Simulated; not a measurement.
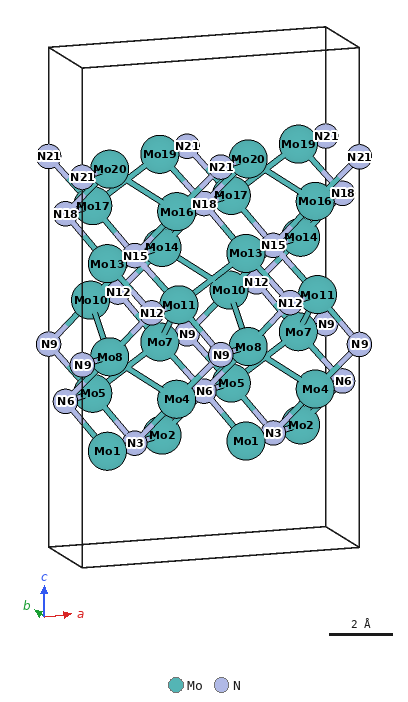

Figure 1. The input geometry (ball-and-stick view of the 2 × 1 repeat of the cell, with the vacuum cut short, seen slightly off an axis; atoms are numbered from 1 in the order of the input). An atom can appear more than once, as a periodic image.

Single-point calculation of Mo$_{2}$N (part 1 of 2)

- system: Mo$_{2}$N (slab, 21 atoms in the cell)
- method: DFT PBE, scalar-relativistic, plane waves, PAW, no spin polarisation

The structure derives from an entry of the Crystallography Open Database. It belongs to a series of runs on one base structure; here: (1 1 0) slab cut from the bulk. Figures and captions count atoms from 1; the log counts them from 0 in places.

**What the program printed**
```
Engine: dft, aarch64-unknown-linux-gnu
Pseudopotentials: kind: paw
Pseudopotential: Mo, paw, valence charge 14, recommended cutoff 420 eV (normal), Mo.paw
Pseudopotential: N, paw, valence charge 5, recommended cutoff 420 eV (normal), N.paw
Functional definition: PBE
  parameter kappa = 0.804
  parameter beta = 0.06672455060314922
  exchange = pbe_x(kappa = kappa, mu = beta*pi^2/3)
  correlation = pbe_c(beta = beta)
Crystal: 21 atoms, lattice volume = 580.142 Å³
Basis set: ecut = 420 eV, 11383 PW (Γ), exchange–correlation on 72×72×324 points (8 copies of the dense FFT grid, shifted against one another)
Bands: 139, of which v1, the nominal top of the filled ones, is band 116 counted from 1 (115 counted from 0)
Symmetry: 2 space group operations
k-points: 25 of 49
Non-local potential: Mo, projectors of the file, l = 0: 3, l = 1: 2, l = 2: 2, l = 3: 1
Non-local potential: N, projectors of the file, l = 0: 2, l = 1: 2, l = 2: 1
PAW form: soft (Blöchl's): semilocal exchange-correlation on the pseudo side does not see the compensation charge
PAW one-centre angular grid: Mo, 590 points (default); XC on 64 Gauss nodes
PAW one-centre angular grid: N, 110 points (default); XC on 64 Gauss nodes
Initial density: superposition of atomic densities (neutral atoms: chi_scale 0, normalization atom), corrected by the library's trained network
Initial wavefunctions: pseudopotential atomic-orbital guess
Functional: x = pbe(κ = 0.804, μ = 0.2195149727645171), c = pbe(β = 0.06672455060314922)
SCF iter   1: F=—  HF=-72068.123594 eV  |F-HF|=—  |Δ(HF+E_count)|=         —  Δρ=9.58e-3  dr2=4.85e0  ethr=1.77e-3  p=0.000 e·Å  D=2.78e-13 V/Å  ΔV_dip=-0.00 eV  dr2_dipole=3.18e-10  V_vac-E_F(+/−)=4.04/4.04 eV  ⟨swp⟩=8.4  Hψ=17254  notcnv=0
efield: sawtooth ramp at fractional position 0.9800 (placed from the atoms, in the widest stretch of the axis that holds none; the zero of the levels goes with the place), width 0.0400; the density the first Hamiltonian is built on has a dipole p = 0.000 e·Å; the dipole correction subtracts the counter field D = 2.78e-13 V/Å, which shifts the + side's vacuum level by -0.00 eV against the − side's; the planar-averaged density in the ramp window peaks in size at 1.8e-5 e/Å³
preconditioner: auto → LDOS  [metal: Δε(μ)=0.007 eV  Ē_g=6.247 eV  σ=0.100 eV  W_gap=0.04  n_scr=120 (ndim 8)  ℏωp=16.8 eV  f_vac=0.487  D(μ)=18.87/eV (n_scr^D=126)  β→1.0]
SCF iter   2: F=—  HF=-72068.023260 eV  |F-HF|=—  |Δ(HF+E_count)|=   1.00e-1  Δρ=3.35e-3  dr2=2.35e-1  ethr=1.77e-3  p=-0.000 e·Å  D=-6.01e-6 V/Å  ΔV_dip=0.00 eV  dr2_dipole=2.13e-8  V_vac-E_F(+/−)=4.00/4.00 eV  ⟨swp⟩=1.0  Hψ=4000  notcnv=0  defer=5
SCF iter   3: F=—  HF=-72068.017041 eV  |F-HF|=—  |Δ(HF+E_count)|=   6.22e-3  Δρ=1.04e-3  dr2=2.09e-2  ethr=1.02e-4  p=-0.000 e·Å  D=-2.21e-6 V/Å  ΔV_dip=0.00 eV  dr2_dipole=6.43e-9  V_vac-E_F(+/−)=3.99/3.99 eV  ⟨swp⟩=2.0  Hψ=3710  notcnv=0  defer=234
SCF iter   4: F=—  HF=-72068.017324 eV  |F-HF|=—  |Δ(HF+E_count)|=   2.83e-4  Δρ=2.93e-4  dr2=8.99e-4  ethr=9.05e-6  p=-0.000 e·Å  D=-2.34e-6 V/Å  ΔV_dip=0.00 eV  dr2_dipole=1.67e-9  V_vac-E_F(+/−)=3.97/3.97 eV  ⟨swp⟩=2.4  Hψ=3718  notcnv=0  defer=234
SCF iter   5: F=—  HF=-72068.017425 eV  |F-HF|=—  |Δ(HF+E_count)|=   1.01e-4  Δρ=1.38e-4  dr2=2.13e-4  ethr=3.89e-7  p=-0.000 e·Å  D=-1.41e-6 V/Å  ΔV_dip=0.00 eV  dr2_dipole=3.13e-10  V_vac-E_F(+/−)=3.96/3.96 eV  ⟨swp⟩=3.4  Hψ=5766  notcnv=0  defer=234
SCF iter   6: F=—  HF=-72068.017474 eV  |F-HF|=—  |Δ(HF+E_count)|=   4.90e-5  Δρ=4.67e-5  dr2=2.02e-5  ethr=9.23e-8  p=-0.000 e·Å  D=-5.59e-7 V/Å  ΔV_dip=0.00 eV  dr2_dipole=1.65e-10  V_vac-E_F(+/−)=3.95/3.95 eV  ⟨swp⟩=2.2  Hψ=4565  notcnv=0  defer=234
SCF iter   7: F=—  HF=-72068.018463 eV  |F-HF|=—  |Δ(HF+E_count)|=   9.89e-4  Δρ=1.49e-5  dr2=1.36e-6  ethr=8.73e-9  p=-0.000 e·Å  D=-2.51e-7 V/Å  ΔV_dip=0.00 eV  dr2_dipole=1.40e-13  V_vac-E_F(+/−)=3.94/3.94 eV  ⟨swp⟩=3.3  Hψ=6172  notcnv=0  defer=12
SCF iter   8: F=—  HF=-72068.018465 eV  |F-HF|=—  |Δ(HF+E_count)|=   1.80e-6  Δρ=4.55e-6  dr2=1.60e-7  ethr=5.87e-10  p=-0.000 e·Å  D=-7.39e-8 V/Å  ΔV_dip=0.00 eV  dr2_dipole=5.09e-13  V_vac-E_F(+/−)=3.94/3.94 eV  ⟨swp⟩=3.1  Hψ=6290  notcnv=0  defer=12
SCF iter   9: F=-72068.018465 eV  HF=-72068.018465 eV  |F-HF|=1.85e-8  |Δ(HF+E_count)|=   2.01e-7  Δρ=1.56e-6  dr2=1.93e-8  ethr=4.33e-11  p=-0.000 e·Å  D=-3.08e-8 V/Å  ΔV_dip=0.00 eV  dr2_dipole=1.43e-12  V_vac-E_F(+/−)=3.94/3.94 eV  ⟨swp⟩=21.0  Hψ=31039  notcnv=0
SCF 1 converged in 9 iterations: F = -72068.018465 eV  dr2 = 1.93e-8
  greatest PAW one-centre occupation: 0.998 electrons in one spin orbital (limit 2), on the Mo atom at site 10 (counted from 0), in its partial waves of l = 0
```

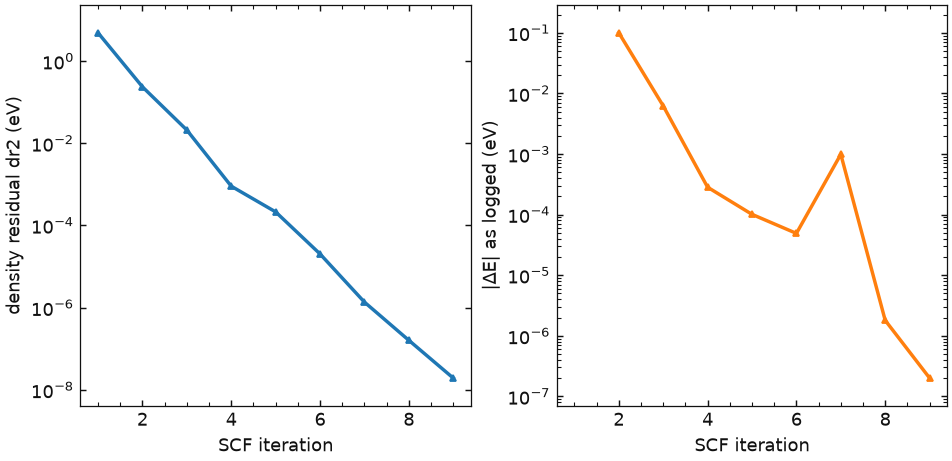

Figure 2. Convergence of the self-consistent field: density residual dr2 and size of the energy change against the SCF iteration. The residual falls at every step.

```
WARN: The output density's exchange-correlation potential varies sharply where the density is thin. Do not read a vacuum level from v_tot or v_xc, or from such a field of the output density. On a cell that repeats whose density bears no net charge and no dipole along the vacuum's axis use v_es (v_loc + v_h of the components); under efield.dipole_correction with no amplitude use v_es + v_field, which holds any external_charges[].barrier, or the levels of the report's work_function block, which leave it out; under a non-zero efield.amplitude the vacuum is tilted and has no level; on a cell that repeats and bears such a dipole with no correction it is tilted too, and efield.dipole_correction with no amplitude gives each side of its ramp a level where efield: is served; in a cell that repeats whose density bears a net charge (total_charge, or a fill off its count) it is curved and has none; of a slab under crystal.periodic whose density bears no net charge use v_es, which has a level on each side, short of where the two are joined; of another it falls or rises all the way out and has none; of a slab beside external_charges read slab_vacuum_level instead, which it has where they leave it neutral. The grid or the basis barely resolves most such structure, and the values can differ between equally converged runs; as a rule a tighter scf.convergence.dr2_threshold does not remove it. Where the density itself ripples (under the LDA too) a higher basis.ecutwfc lessens it. The files hold the spikes' plane waves up to the density's cutoff. Files: v_tot_of_output_density and the like, and their columns of v_z.tsv (output.write_potential); v_xc_of_output_density and the like, and their columns of v_comp_z.tsv (output.write_potential_components). Measured: with its Gaussian average of σ = 0.25 Å subtracted twice, the exchange-correlation potential is over 0.1 eV at 2053 of the grid points where the equally averaged density (valence and model cores) is under 1e-3 e/Å³, and 1.28 eV at the most among them, at an averaged density of 1.6e-7 e/Å³. See output.write_potential in the manual, Limitations
SCF converged after 9 iterations
Free energy (F): -72068.018465 eV
Harris-Foulkes:  -72068.018465 eV  (|F-HF|=1.85e-8)
Internal energy: -72067.918377 eV  (E = F + TS)
E sigma→0 (E₀):  -72067.968421 eV
Entropy (-TS):   -0.100088 eV (-4.766 meV/atom)
Fermi energy:    6.873746 eV
Dipole field:    D = -0.000001 V/Å  (p = -0.000003 e·Å, saw-weighted, corrected)
Work function:   Φ+ = 3.9438 eV   Φ− = 3.9438 eV
Levels:          The Fermi level and band energies are counted from a zero that moves with the ramp; work functions are not
--- Per-component energies (eV) ---
  E_band       = -3741.197299
  E_kinetic    = 7069.859092
  E_local      = -266051.032599  (includes V_loc(G=0)·N_el)
  E_nonlocal   = 2318.816367
  E_hartree    = 129394.154435
  E_xc         = -2976.152821
  E_vxc        = -3723.451254  (∫ρ·V_xc dr)
  E_paw        = -45705.290227  (= ΣΔE_a)
  E_vpaw       = -2143.713738  (= ΣTr[D̂ρ^β])
  E_aug_tail   = 0.001448  (compensation charges beyond the density's cutoff)
  E_efield     = 0.000000  (sawtooth field / dipole correction)
  E_vefield    = 0.000000  (∫n·V_field dr)
  E_ewald      = 103881.725929
  E_smearing   = -0.100088  (= −TS)
  E_closure    = -0.000000  (closes the sum)
  Σ components = -72068.018465   (vs F -72068.018465, Δ=0.00e0)
--- Forces (eV/Å), atoms counted from 1 ---
  atom   1  Mo     1.94087781     1.14984685     2.12143548
  atom   2  Mo    -1.94087781    -1.14984685     2.12143548
  atom   3  N      0.00000000     0.00000000    -0.40939905
  atom   4  Mo    -0.59492427     0.24106050    -1.08181347
  atom   5  Mo     0.59492427    -0.24106050    -1.08181347
  atom   6  N      0.00000000     0.00000000    -1.22790637
  atom   7  Mo    -0.22746268     0.12614304    -0.41636502
  atom   8  Mo     0.22746268    -0.12614304    -0.41636502
  atom   9  N      0.00000000     0.00000000     0.28951673
  atom  10  Mo    -0.09617125    -0.07204764    -0.00000014
  atom  11  Mo     0.09617125     0.07204764    -0.00000014
  atom  12  N      0.00000000     0.00000000     0.00000025
  atom  13  Mo     0.05713400    -0.25374581     0.41636480
  atom  14  Mo    -0.05713400     0.25374581     0.41636480
  atom  15  N      0.00000000     0.00000000    -0.28951658
  atom  16  Mo     0.06414840    -0.63869326     1.08181422
  atom  17  Mo    -0.06414840     0.63869326     1.08181422
  atom  18  N      0.00000000     0.00000000     1.22790757
  atom  19  Mo     1.64896402     1.53950216    -2.12143565
  atom  20  Mo    -1.64896402    -1.53950216    -2.12143565
  atom  21  N      0.00000000     0.00000000     0.40939895
  max |Σ_I F_I| component: 1.93e-6 eV/Å
--- Stress (GPa, compression-positive) ---
       -5.153449      -2.437434       0.000000
       -2.437434      -3.725890       0.000000
        0.000000       0.000000      -3.467323
  P = ⅓ Tr σ = -4.1156 GPa (-41.156 kbar)
--- Band table (eV; the first three rows and the last of 25) ---
  k-point 0: bands = ["-54.8346", "-54.7621", "-54.7168", "-54.6993", "-54.6909", "-54.6756", "-54.6158", "-54.6146", "-54.5862", "-54.5846", "-54.4541", "-54.4541", "-54.4357", "-54.4356", "-29.5068", "-29.4568", "-29.3197", "-29.3041", "-29.2573", "-29.1472", "-29.1146", "-29.0820", "-29.0129", "-29.0105", "-28.9857", "-28.9723", "-28.9649", "-28.9100", "-28.9058", "-28.8405", "-28.8045", "-28.8016", "-28.7907", "-28.7433", "-28.7196", "-28.6997", "-28.6820", "-28.6635", "-28.6599", "-28.6349", "-28.6117", "-28.5984", "-28.5090", "-28.4937", "-28.4375", "-28.4304", "-28.4216", "-28.4012", "-28.3816", "-28.3661", "-28.3142", "-28.3091", "-28.2985", "-28.2661", "-28.1080", "-28.1071", "-10.3428", "-9.8039", "-9.7438", "-9.2502", "-9.1501", "-7.7850", "-7.7366", "-1.4438", "-1.3623", "-0.8018", "-0.5938", "-0.5354", "-0.4443", "0.0212", "0.0783", "0.0953", "0.1407", "0.4121", "0.6301", "0.8453", "0.9896", "1.0646", "1.8216", "1.8348", "1.8605", "1.9410", "2.2199", "2.2822", "2.2908", "2.6119", "2.7442", "2.9664", "3.1985", "3.7119", "3.9387", "3.9789", "4.1901", "4.2180", "4.2488", "4.6181", "4.6370", "4.9098", "5.0022", "5.0219", "5.2074", "5.2526", "5.2704", "5.3745", "5.5222", "5.6156", "5.8827", "6.0154", "6.1726", "6.1994", "6.2437", "6.2643", "6.4042", "6.4777", "6.5245", "6.7931", "6.8427", "7.0574", "7.1400", "7.2034", "7.2182", "7.4494", "7.5056", "7.6840", "7.7143", "7.9574", "8.0316", "8.0579", "8.2165", "8.2618", "8.3121", "8.3397", "8.4763", "8.5188", "8.6524", "8.8458", "8.9203", "8.9871", "9.0068"]
```

Run time: the PBE single point behind this (21 atoms in its input) took 4.1 min (wall time) on 2 threads of Arm Neoverse V1, with a peak memory of 2 GiB. The command was `dft run input.yaml --threads 2 --pin off --max-ram 5120MiB --backend cpu --events-out ev --progress --plain --runs-dir out`. The host was shared, so the time is rough. The program was a development build.
